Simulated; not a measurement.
**Sr₂HN: a line through an energy map**

How does the energy of Sr₂HN (R-3m, No. 166; 4 atoms in the cell) vary with c/a of the conventional cell at fixed volume, at shift of Sr1 along [0 0 1] = −0.400 Å?

Method: DFT LDA, scalar-relativistic, plane waves, PAW.

**1. Starting point**

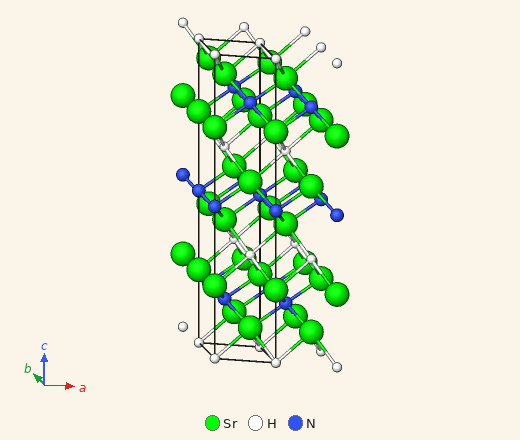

The starting structure, seen slightly off an axis (strontium green, hydrogen white, nitrogen blue). 2×2×1 cells are drawn. Atoms on the faces are drawn again on the opposite ones. The cell drawn here is the conventional one, which holds 3 of the cells typed in the input.

Coordinates:

```
CELL_PARAMETERS angstrom
1.86071 1.07428 6.15595
-1.86071 1.07428 6.15595
0.00000 -2.14856 6.15595
ATOMIC_POSITIONS crystal
Sr 0.76042 0.76042 0.76042
Sr 0.23958 0.23958 0.23958
H 0.00000 0.00000 0.00000
N 0.50000 0.50000 0.50000
```

It goes back to a database entry, which need not be the stable form.

This cell was relaxed beforehand with the same method: volume 18.46 Å³/atom, gap on the mesh 1.82 eV.

**2. Plan of the line**

Atoms count from 1 in the order of the input.

The energy is mapped over a free internal coordinate and the cell.

The axes are (1) shift of Sr1 along [0 0 1], its symmetry partners moved as symmetry demands (measured in the relaxed cell): 7 values from −0.400 Å; (2) c/a of the conventional cell at fixed volume: 7 values from 4.317 to 5.608.

Nothing else is relaxed (all other coordinates fixed). Energies count from the relaxed crystal. Points are written as (first, second).

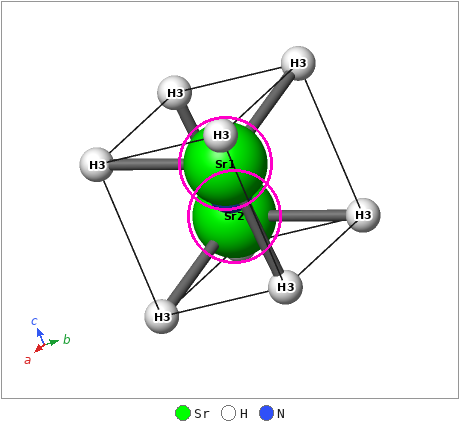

The geometry at (−0.400 Å, 4.317). Rings mark the moved atoms.

**3. The run at (−0.400 Å, 4.317)**

Input file input.yaml:

```yaml
crystal:
  lattice:
    - [1.9491301439, 1.1253308133, 5.6101163222]
    - [-1.9491301439, 1.1253308133, 5.6101163222]
    - [0.0, -2.2506616265, 5.6101163222]
  atoms:
    - { symbol: Sr, position: [0.7387597346, 0.7387597346, 0.7387597346] }
    - { symbol: Sr, position: [0.2612402654, 0.2612402654, 0.2612402654] }
    - { symbol: H, position: [0.0, 0.0, 0.0] }
    - { symbol: "N", position: [0.5, 0.5, 0.5] }
basis:
  ecutwfc: 520.0
kpoints:
  mp_grid: { grid: [9, 9, 9] }
hamiltonian:
  xc: lda
scf:
  occupations: { method: gaussian, width: 0.05 }
output:
  forces: true
  stress: true
  eigenvalues: true
```

Started as:

```bash
$ dft run input.yaml --threads 1 --pin off --max-ram 2048MiB --backend cpu --events-out ev --progress --plain --runs-dir out
```

The program printed, shortened:

```text
Warning: RAYON_NUM_THREADS=1 ignored (pool sized by the plan → 1); use --threads N
[...]
Pseudopotentials: kind: paw
Pseudopotential: Sr, paw, valence charge 10, recommended cutoff 420 eV (normal), Sr.paw
Pseudopotential: H, paw, valence charge 1, recommended cutoff 420 eV (normal), H.paw
Pseudopotential: N, paw, valence charge 5, recommended cutoff 420 eV (normal), N.paw
Functional definition: SPW92
[...]
Crystal: 4 atoms, lattice volume = 73.832 Å³
Basis set: ecut = 520 eV, 2019 PW (Γ), FFT grids on a1−a3, a2−a3, a3
Bands: 17, of which v1, the nominal top of the filled ones, is band 13 counted from 1 (12 counted from 0)
Symmetry: 12 space group operations
Space group: R-3m (ITA 166), of the structure as read, at distance tolerance 4.2e-5 Å
k-points: 85 of 729
[...]
SCF iter   1: F=—  HF=-7279.840155 eV  |F-HF|=—  |Δ(HF+E_count)|=         —  Δρ=1.08e-2  dr2=1.03e-1  ethr=1.77e-3  ⟨swp⟩=10.4  Hψ=11140  notcnv=0
[...]
SCF iter   6: F=-7279.820700 eV  HF=-7279.820700 eV  |F-HF|=5.24e-10  |Δ(HF+E_count)|=   5.20e-8  Δρ=8.83e-6  dr2=2.00e-8  ethr=3.85e-10  ⟨swp⟩=7.7  Hψ=8164  notcnv=0
[...]
SCF converged after 6 iterations
Free energy (F): -7279.820700 eV
[...]
E sigma→0 (E₀):  -7279.820700 eV
Fermi energy:    8.360266 eV
[...]
--- Forces (eV/Å), atoms counted from 1 ---
  atom   1  Sr     0.00000000     0.00000000     3.43627860
  atom   2  Sr     0.00000000    -0.00000000    -3.43627860
  atom   3  H     -0.00000000    -0.00000000     0.00000000
  atom   4  N     -0.00000000     0.00000000    -0.00000000
[...]
--- Stress (GPa, compression-positive) ---
       -4.104810       0.000000      -0.000000
        0.000000      -4.104810      -0.000000
       -0.000000      -0.000000     -12.055239
  P = ⅓ Tr σ = -6.7550 GPa (-67.550 kbar)
--- Band table (eV; the first three rows and the last of 85) ---
  k-point 0: bands = ["-26.8589", "-26.6476", "-9.5452", "-8.7688", "-8.7688", "-8.5068", "-8.5068", "-8.4127", "-2.8719", "3.4598", "5.9638", "7.6225", "7.6225", "10.9232", "10.9276", "10.9276", "11.9492"]
[...]
```

It took 6.9 s on 1 thread of Arm Neoverse V2, shared host; peak memory 0.38 GiB.

On the map this point reads 323 meV/atom.

**4. Point (−0.400 Å, 4.532)**

input.yaml: that of step 3 with these lines changed.

```diff
@@ -2,5 +2,5 @@
   lattice:
-    - [1.9491301439, 1.1253308133, 5.6101163222]
-    - [-1.9491301439, 1.1253308133, 5.6101163222]
-    - [0.0, -2.2506616265, 5.6101163222]
+    - [1.9177956513, 1.1072398356, 5.7949391931]
+    - [-1.9177956513, 1.1072398356, 5.7949391931]
+    - [0.0, -2.2144796711, 5.7949391931]
   atoms:
```

Started as:

```bash
$ dft run input.yaml --threads 1 --pin off --max-ram 2048MiB --backend cpu --events-out ev --progress --plain --runs-dir out
```

The program printed, shortened:

```text
[...]
SCF converged after 6 iterations
Free energy (F): -7279.673321 eV
[...]
E sigma→0 (E₀):  -7279.673321 eV
Fermi energy:    8.337476 eV
[...]
--- Forces (eV/Å), atoms counted from 1 ---
  atom   1  Sr    -0.00000000     0.00000000     3.75455331
  atom   2  Sr     0.00000000    -0.00000000    -3.75455331
  atom   3  H     -0.00000000     0.00000000    -0.00000000
  atom   4  N      0.00000000     0.00000000     0.00000000
[...]
--- Stress (GPa, compression-positive) ---
       -2.477609       0.000000      -0.000000
        0.000000      -2.477609      -0.000000
       -0.000000      -0.000000     -14.331007
  P = ⅓ Tr σ = -6.4287 GPa (-64.287 kbar)
--- Band table (eV; the first three rows and the last of 85) ---
  k-point 0: bands = ["-26.8440", "-26.6537", "-9.5223", "-8.7201", "-8.7201", "-8.4991", "-8.4991", "-8.4105", "-2.7976", "3.3004", "5.9762", "7.8352", "7.8352", "10.7279", "11.1160", "11.1160", "11.9564"]
[...]
```

It took 6.8 s on 1 thread of Arm Neoverse V2, shared host; peak memory 0.38 GiB.

Energy on the map's scale: 360 meV/atom.

**5. Again, with mp_grid.grid [3, 3, 3]**

input.yaml: that of step 4 with these lines changed.

```diff
@@ -13,3 +13,3 @@
 kpoints:
-  mp_grid: { grid: [9, 9, 9] }
+  mp_grid: { grid: [3, 3, 3] }
 hamiltonian:
@@ -20,3 +20,3 @@
   forces: true
+  eigenvalues: true
   stress: true
-  eigenvalues: true
```

Started as:

```bash
$ dft run input.yaml --threads 1 --pin off --max-ram 2048MiB --backend cpu --events-out ev --progress --plain --runs-dir out
```

The program printed, shortened:

```text
Warning: RAYON_NUM_THREADS=1 ignored (pool sized by the plan → 1); use --threads N
[...]
[... 5 set-up lines as earlier in the session ...]
[...]
Crystal: 4 atoms, lattice volume = 73.832 Å³
Basis set: ecut = 520 eV, 1977 PW (Γ), FFT grids on a1−a3, a2−a3, a3
Bands: 17, of which v1, the nominal top of the filled ones, is band 13 counted from 1 (12 counted from 0)
[... 2 set-up lines as earlier in the session ...]
k-points: 6 of 27
[...]
SCF iter   1: F=—  HF=-7279.723646 eV  |F-HF|=—  |Δ(HF+E_count)|=         —  Δρ=1.06e-2  dr2=9.28e-2  ethr=1.77e-3  ⟨swp⟩=9.8  Hψ=772  notcnv=0
[...]
SCF iter   6: F=-7279.705512 eV  HF=-7279.705512 eV  |F-HF|=1.25e-9  |Δ(HF+E_count)|=   5.20e-8  Δρ=9.88e-6  dr2=3.13e-8  ethr=3.85e-10  ⟨swp⟩=8.0  Hψ=608  notcnv=0
[...]
SCF converged after 6 iterations
Free energy (F): -7279.705512 eV
[...]
E sigma→0 (E₀):  -7279.705512 eV
Fermi energy:    8.521875 eV
[...]
--- Forces (eV/Å), atoms counted from 1 ---
  atom   1  Sr    -0.00000000     0.00000000     3.74658377
  atom   2  Sr    -0.00000000    -0.00000000    -3.74658377
  atom   3  H     -0.00000000     0.00000000    -0.00000000
  atom   4  N      0.00000000     0.00000000     0.00000000
[...]
--- Stress (GPa, compression-positive) ---
       -2.612550       0.000000      -0.000000
        0.000000      -2.612550      -0.000000
       -0.000000      -0.000000     -14.390426
  P = ⅓ Tr σ = -6.5385 GPa (-65.385 kbar)
--- Band table (eV; the first three rows and the last of 6) ---
  k-point 0: bands = ["-26.8355", "-26.6455", "-9.5135", "-8.7121", "-8.7121", "-8.4915", "-8.4915", "-8.4016", "-2.8126", "3.3126", "5.9705", "7.8237", "7.8237", "10.7244", "11.1245", "11.1245", "11.9636"]
[...]
```

Run time: 0.83 s. Hardware: 1 thread of Arm Neoverse V2, shared host; peak memory 0.27 GiB.

| run | ending | energy change | pressure (GPa) | gap (eV) | force (eV/Å) | cycles | time |
| --- | --- | --- | --- | --- | --- | --- | --- |
| step 4 | converged | 0 | -6.4 | 0.58 | 3.75 | 6 | 6.8 s |
| variant | converged | -8.0 meV/atom | -6.5 | 1.09 | 3.75 | 6 | 0.83 s |

Changing the k-point mesh moves the energy by -8.0 meV/atom, and the gap on the mesh goes from 0.58 to 1.09 eV. The energy is not variational in the mesh, so the sign tells nothing. A gap read on a mesh depends on which points the mesh holds, so that change can be sampling alone. Cost: the same number of cycles, 0.83 s against 6.8 s. These settings are too coarse to quote as the system's properties.

**6. The run at (−0.400 Å, 4.747)**

input.yaml: that of step 4 with these lines changed.

```diff
@@ -2,5 +2,5 @@
   lattice:
-    - [1.9177956513, 1.1072398356, 5.7949391931]
-    - [-1.9177956513, 1.1072398356, 5.7949391931]
-    - [0.0, -2.2144796711, 5.7949391931]
+    - [1.8883968876, 1.0902664514, 5.9767761492]
+    - [-1.8883968876, 1.0902664514, 5.9767761492]
+    - [0.0, -2.1805329027, 5.9767761492]
   atoms:
```

Started as:

```bash
$ dft run input.yaml --threads 1 --pin off --max-ram 2048MiB --backend cpu --events-out ev --progress --plain --runs-dir out
```

The program printed, shortened:

```text
[...]
SCF converged after 6 iterations
Free energy (F): -7279.476043 eV
[...]
E sigma→0 (E₀):  -7279.476038 eV
Entropy (-TS):   -0.000011 eV (-0.003 meV/atom)
Fermi energy:    8.336081 eV
[...]
--- Forces (eV/Å), atoms counted from 1 ---
  atom   1  Sr    -0.00000000     0.00000000     4.03599991
  atom   2  Sr    -0.00000000    -0.00000000    -4.03599991
  atom   3  H      0.00000000    -0.00000000    -0.00000000
  atom   4  N      0.00000000    -0.00000000    -0.00000000
[...]
--- Stress (GPa, compression-positive) ---
       -0.807492       0.000000       0.000000
        0.000000      -0.807492      -0.000000
        0.000000      -0.000000     -16.705391
  P = ⅓ Tr σ = -6.1068 GPa (-61.068 kbar)
--- Band table (eV; the first three rows and the last of 85) ---
  k-point 0: bands = ["-26.8406", "-26.6706", "-9.5018", "-8.6834", "-8.6834", "-8.4982", "-8.4982", "-8.4205", "-2.7261", "3.1507", "5.9861", "8.0501", "8.0501", "10.5361", "11.2889", "11.2889", "11.9557"]
[...]
```

Run time: 6.2 s. Hardware: 1 thread of Arm Neoverse V2, shared host; peak memory 0.38 GiB.

On the map this point reads 409 meV/atom.

**7. Point (−0.400 Å, 4.963)**

input.yaml: that of step 6 with these lines changed.

```diff
@@ -2,5 +2,5 @@
   lattice:
-    - [1.8883968876, 1.0902664514, 5.9767761492]
-    - [-1.8883968876, 1.0902664514, 5.9767761492]
-    - [0.0, -2.1805329027, 5.9767761492]
+    - [1.860711762, 1.0742824367, 6.1559535816]
+    - [-1.860711762, 1.0742824367, 6.1559535816]
+    - [0.0, -2.1485648733, 6.1559535816]
   atoms:
@@ -22 +22,5 @@
   eigenvalues: true
+  write_density: true
+  write_potential: true
+  elf: true
+  volumetric_format: npy
```

Started as:

```bash
$ dft run input.yaml --threads 1 --pin off --max-ram 2048MiB --backend cpu --events-out ev --progress --plain --runs-dir out
```

The program printed, shortened:

```text
[...]
SCF converged after 7 iterations
Free energy (F): -7279.235388 eV
[...]
E sigma→0 (E₀):  -7279.234810 eV
Entropy (-TS):   -0.001156 eV (-0.289 meV/atom)
Fermi energy:    8.397685 eV
[...]
--- Forces (eV/Å), atoms counted from 1 ---
  atom   1  Sr    -0.00000000     0.00000000     4.21936588
  atom   2  Sr    -0.00000000    -0.00000000    -4.21936588
  atom   3  H      0.00000000     0.00000000    -0.00000000
  atom   4  N     -0.00000000     0.00000000     0.00000000
[...]
--- Stress (GPa, compression-positive) ---
        0.756521       0.000000       0.000000
        0.000000       0.756521      -0.000000
        0.000000      -0.000000     -18.533427
  P = ⅓ Tr σ = -5.6735 GPa (-56.735 kbar)
--- Band table (eV; the first three rows and the last of 85) ---
  k-point 0: bands = ["-26.8419", "-26.6913", "-9.4799", "-8.6513", "-8.6513", "-8.4973", "-8.4973", "-8.4369", "-2.6877", "3.0277", "5.9858", "8.2385", "8.2385", "10.3445", "11.4499", "11.4499", "11.9617"]
[...]
```

It took 8.4 s on 1 thread of Arm Neoverse V2, shared host; peak memory 0.38 GiB.

The maps below are laid out on the conventional cell.

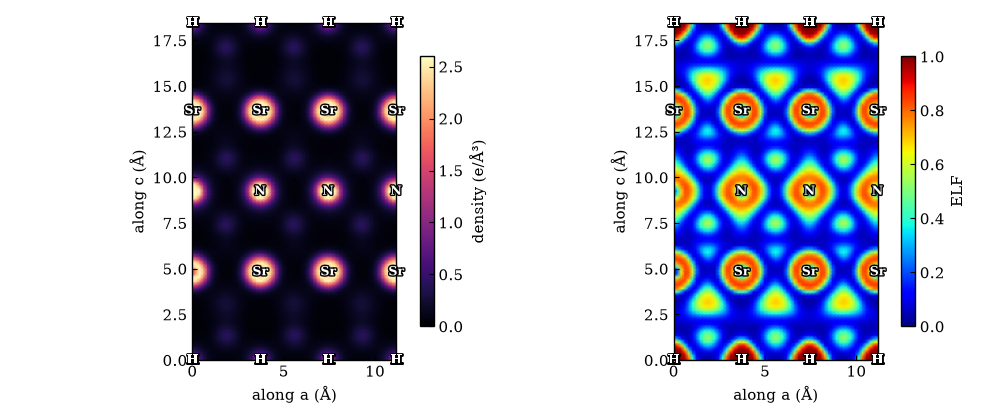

Density (left) and ELF (right) in the ac plane at y = 0.000 (fractional), which holds Sr and H and N. Only atoms in the plane are labelled; the density scale stops at 2.60 e/Å³. Both are smooth PAW fields of the valence electrons: close to the nuclei they are not physical.

The highest ELF values outside the cores: 1.00 at H; 0.84 in the shell around N, 0.7 Å from N.

That is 469 meV/atom from the zero.

**8. Grid point (−0.400 Å, 5.178)**

input.yaml: that of step 7 with these lines changed.

```diff
@@ -2,5 +2,5 @@
   lattice:
-    - [1.860711762, 1.0742824367, 6.1559535816]
-    - [-1.860711762, 1.0742824367, 6.1559535816]
-    - [0.0, -2.1485648733, 6.1559535816]
+    - [1.8345889298, 1.0592004125, 6.3325117618]
+    - [-1.8345889298, 1.0592004125, 6.3325117618]
+    - [0.0, -2.1184008249, 6.3325117618]
   atoms:
@@ -22,5 +22 @@
   eigenvalues: true
-  write_density: true
-  write_potential: true
-  elf: true
-  volumetric_format: npy
```

Started as:

```bash
$ dft run input.yaml --threads 1 --pin off --max-ram 2048MiB --backend cpu --events-out ev --progress --plain --runs-dir out
```

The program printed, shortened:

```text
Warning: RAYON_NUM_THREADS=1 ignored (pool sized by the plan → 1); use --threads N
[...]
[... 5 set-up lines as earlier in the session ...]
[...]
Crystal: 4 atoms, lattice volume = 73.832 Å³
Basis set: ecut = 520 eV, 1967 PW (Γ), FFT grids on a1−a3, a2−a3, a3
Bands: 17, of which v1, the nominal top of the filled ones, is band 13 counted from 1 (12 counted from 0)
[... 2 set-up lines as earlier in the session ...]
k-points: 85 of 729
[...]
SCF converged after 7 iterations
Free energy (F): -7278.970993 eV
[...]
E sigma→0 (E₀):  -7278.969365 eV
Entropy (-TS):   -0.003255 eV (-0.814 meV/atom)
Fermi energy:    8.440316 eV
[...]
--- Forces (eV/Å), atoms counted from 1 ---
  atom   1  Sr    -0.00000000     0.00000000     4.24640946
  atom   2  Sr    -0.00000000    -0.00000000    -4.24640946
  atom   3  H     -0.00000000     0.00000000     0.00000000
  atom   4  N     -0.00000000    -0.00000000    -0.00000000
[...]
--- Stress (GPa, compression-positive) ---
        1.996183       0.000000       0.000000
        0.000000       1.996183      -0.000000
        0.000000      -0.000000     -19.223614
  P = ⅓ Tr σ = -5.0771 GPa (-50.771 kbar)
--- Band table (eV; the first three rows and the last of 85) ---
  k-point 0: bands = ["-26.8401", "-26.7079", "-9.4515", "-8.6156", "-8.6156", "-8.4887", "-8.4887", "-8.4529", "-2.7125", "2.9461", "5.9684", "8.3705", "8.3705", "10.1474", "11.6030", "11.6030", "11.6674"]
[...]
```

Run time: 6.2 s. Hardware: 1 thread of Arm Neoverse V2, shared host; peak memory 0.38 GiB.

Energy on the map's scale: 535 meV/atom.

**9. Point (−0.400 Å, 5.393)**

input.yaml: that of step 8 with these lines changed.

```diff
@@ -2,5 +2,5 @@
   lattice:
-    - [1.8345889298, 1.0592004125, 6.3325117618]
-    - [-1.8345889298, 1.0592004125, 6.3325117618]
-    - [0.0, -2.1184008249, 6.3325117618]
+    - [1.8098649943, 1.0449260417, 6.5067059697]
+    - [-1.8098649943, 1.0449260417, 6.5067059697]
+    - [0.0, -2.0898520833, 6.5067059698]
   atoms:
```

Started as:

```bash
$ dft run input.yaml --threads 1 --pin off --max-ram 2048MiB --backend cpu --events-out ev --progress --plain --runs-dir out
```

The program printed, shortened:

```text
Warning: RAYON_NUM_THREADS=1 ignored (pool sized by the plan → 1); use --threads N
[...]
[... 5 set-up lines as earlier in the session ...]
[...]
Crystal: 4 atoms, lattice volume = 73.832 Å³
Basis set: ecut = 520 eV, 1999 PW (Γ), FFT grids on a1−a3, a2−a3, a3
Bands: 17, of which v1, the nominal top of the filled ones, is band 13 counted from 1 (12 counted from 0)
[... 2 set-up lines as earlier in the session ...]
k-points: 85 of 729
[...]
SCF converged after 7 iterations
Free energy (F): -7278.691230 eV
[...]
E sigma→0 (E₀):  -7278.688749 eV
Entropy (-TS):   -0.004963 eV (-1.241 meV/atom)
Fermi energy:    8.517748 eV
[...]
--- Forces (eV/Å), atoms counted from 1 ---
  atom   1  Sr    -0.00000000     0.00000000     4.24168604
  atom   2  Sr     0.00000000    -0.00000000    -4.24168604
  atom   3  H      0.00000000     0.00000000     0.00000000
  atom   4  N     -0.00000000     0.00000000     0.00000000
[...]
--- Stress (GPa, compression-positive) ---
        3.139687       0.000000      -0.000000
        0.000000       3.139687      -0.000000
       -0.000000      -0.000000     -20.081682
  P = ⅓ Tr σ = -4.6008 GPa (-46.008 kbar)
--- Band table (eV; the first three rows and the last of 85) ---
  k-point 0: bands = ["-26.8512", "-26.7358", "-9.4299", "-8.5912", "-8.5912", "-8.4872", "-8.4872", "-8.4811", "-2.7363", "2.8725", "5.9493", "8.5018", "8.5018", "9.9603", "11.2297", "11.7279", "11.7279"]
[...]
```

Run time: 7.2 s. Hardware: 1 thread of Arm Neoverse V2, shared host; peak memory 0.38 GiB.

On the map this point reads 605 meV/atom.

**10. Results**

```
c/a of the conventional cell at fixed volume  step  energy (meV/atom)  slope (meV/atom per unit)  pressure (GPa)  band gap on the k-mesh (eV)  largest force on an atom (eV/Å)
                                       4.317     3                323                        141           −6.75                         1.00                             3.44
                                       4.532     4                360                        201           −6.43                         0.58                             3.75
                                       4.747     6                409                        257           −6.11                         0.18                             4.04
                                       4.963     7                469                        299           −5.67                         0.00                             4.22
                                       5.178     8                535                        315           −5.08                         0.00                             4.25
                                       5.393     9                605                        331           −4.60                         0.00                             4.24
                                       5.608     –                677                        339           −4.14                         0.00                             4.15
```

Energies count from the relaxed crystal. Rows without a step come from runs not printed here or follow by symmetry. Slopes come from the forces and the stress, not from differences of energies.

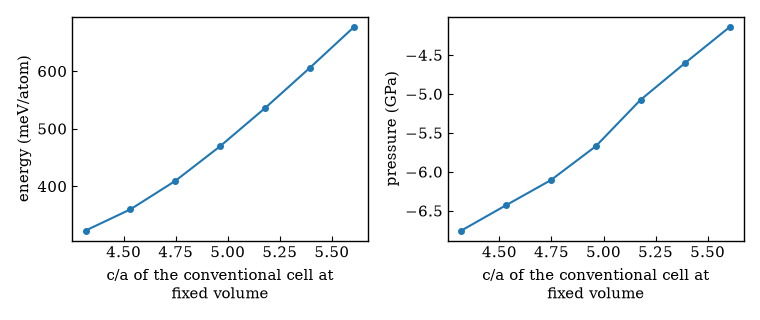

Energy and pressure along the line.

| run | outcome |
| --- | --- |
| step 5, run with mp_grid.grid [3, 3, 3] (against step 4) | -8.0 meV/atom; the gap on the mesh goes from 0.58 to 1.09 eV |

What this shows: Along this line the energy keeps falling to 4.317, the edge of the range. The highest point, at 5.608, lies 354 meV/atom above the lowest. The gap on the mesh closes on part of the line. This is one cut through a surface in two coordinates; the map's lowest point lies off it. A rigid map gives upper bounds: relaxing the other coordinates can only lower a point. The gap on the mesh closes on part of the grid. Metallic runs without spin could have a lower magnetic solution.
